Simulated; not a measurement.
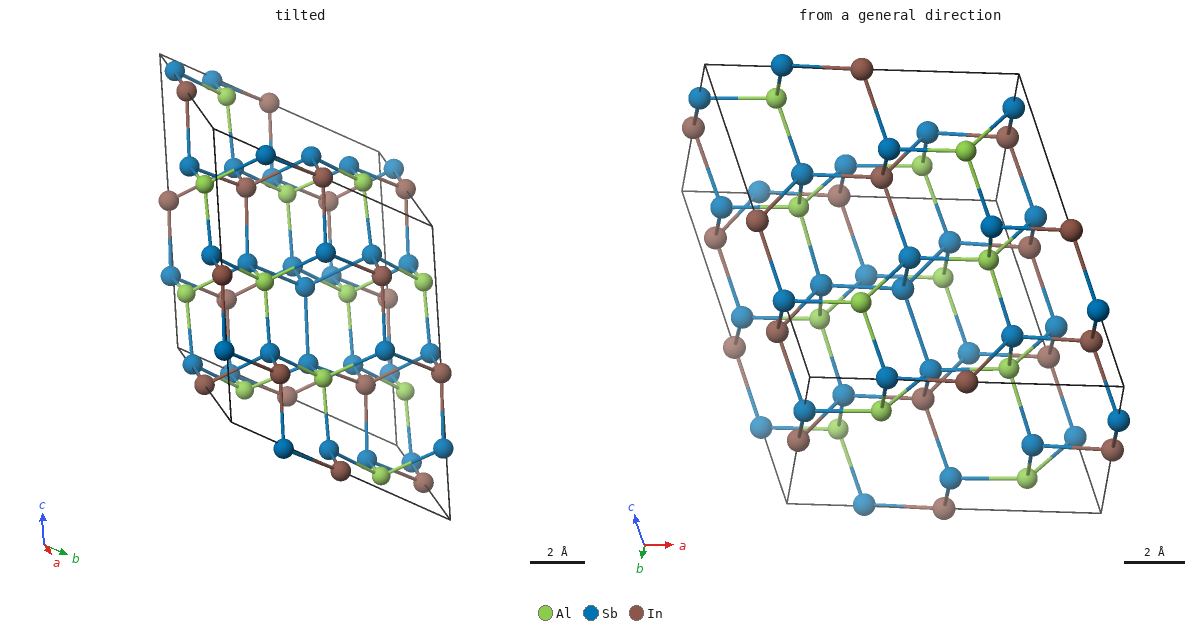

This ball-and-stick model is shown slightly off an axis and from a general direction. The parallelepiped is the supercell. The host is AlInSb₂, in a cell of 32 sites, and the cell carries a charge of +2.

**Identify the point defect.**

Antimony on an indium site (an antisite). It is bonded to four Sb in a tetrahedral arrangement at about 2.9 Å.

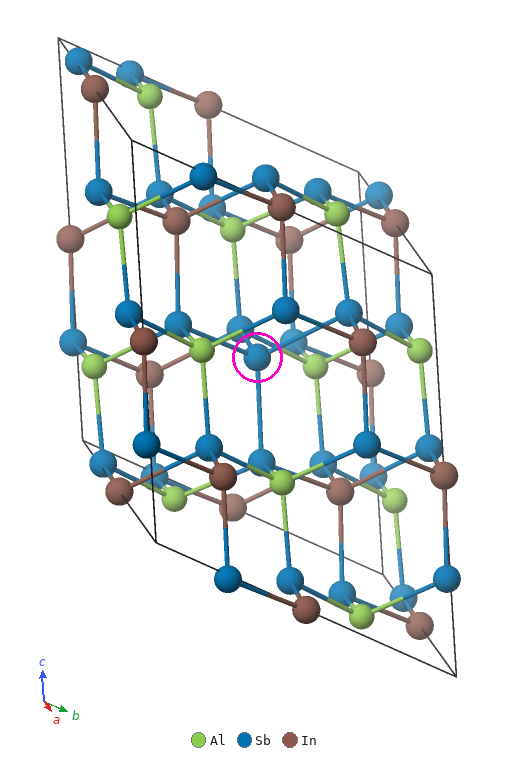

The same cell with a ring at the defect's site.

The atoms were relaxed in the host's cell with DFT PBE, scalar-relativistic, plane waves, PAW.

The PBE relaxation behind this (32 atoms in its input) took 2.1 min on 4 threads of Intel Xeon at 2.5 GHz (Skylake/Cascade Lake), with a peak memory of 4.2 GiB. The machine was shared, and the program was a development build.
